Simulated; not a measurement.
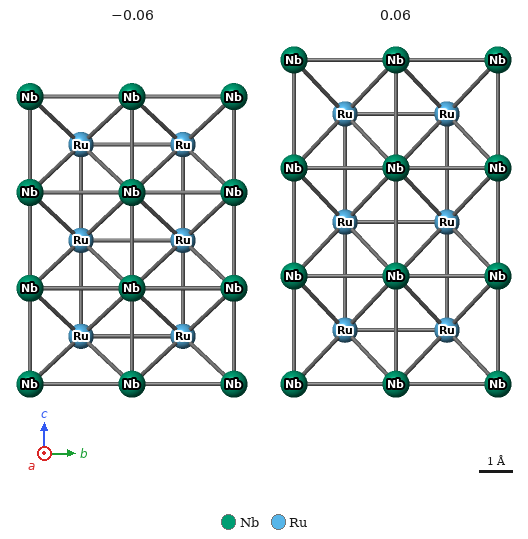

Crystalline NbRu (set up in Pm-3m), under strain along c alone (the other axes held, atoms fixed by symmetry), with energies (extrapolated to zero smearing) counted from the relaxed crystal, which is the row at zero. The picture shows the first and the last member. Style: ball-and-stick. Shown: the cell of the calculation, repeated 1 × 2 × 3 with one cell outlined, along the a axis.

Computed with an electronic-structure code: DFT PBE, scalar-relativistic, plane waves, PAW. (plane-wave cutoff 420 eV; k-point mesh 14 × 14 × 14; occupations gaussian; smearing width 0.1 eV; no spin polarisation)

```json
{"strain": "−0.06", "energy (meV/atom)": "39.88", "a (Å)": "3.173", "c (Å)": "2.983"}
{"strain": "−0.04", "energy (meV/atom)": "?", "a (Å)": "?", "c (Å)": "?"}
{"strain": "−0.02", "energy (meV/atom)": "2.36", "a (Å)": "3.173", "c (Å)": "3.110"}
{"strain": "0.0", "energy (meV/atom)": "0.00", "a (Å)": "3.173", "c (Å)": "3.173"}
{"strain": "0.02", "energy (meV/atom)": "1.82", "a (Å)": "3.173", "c (Å)": "3.237"}
{"strain": "0.04", "energy (meV/atom)": "8.98", "a (Å)": "3.173", "c (Å)": "3.300"}
{"strain": "0.06", "energy (meV/atom)": "22.39", "a (Å)": "3.173", "c (Å)": "3.364"}
```

Question: Fill in the missing row.

Answer: A parabola through three neighbouring rows (−0.06, −0.02, 0.0) gives, with Lagrange weights, (0.3333)(39.88) + (1.0000)(2.36) + (−0.3333)(0.00) = 15.65 meV/atom. The calculation gives 14.30 meV/atom (a = 3.173 Å, c = 3.046 Å). The estimate is 1.35 meV/atom too high. From the first member to the last: Ru–Ru 2.983 → 3.364 Å, Nb–Nb 2.983 → 3.364 Å, Nb–Ru 2.694 → 2.804 Å.

The whole series:

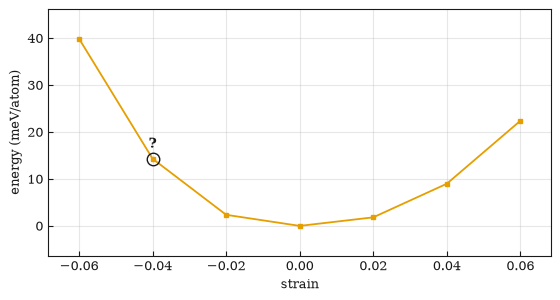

Timing: 7 of the runs behind this (PBE single point; inputs of 2 atoms) needed 3.5 to 10 s of wall time each (median 7.6 s), on one thread (processor not recorded). The program was a development build.
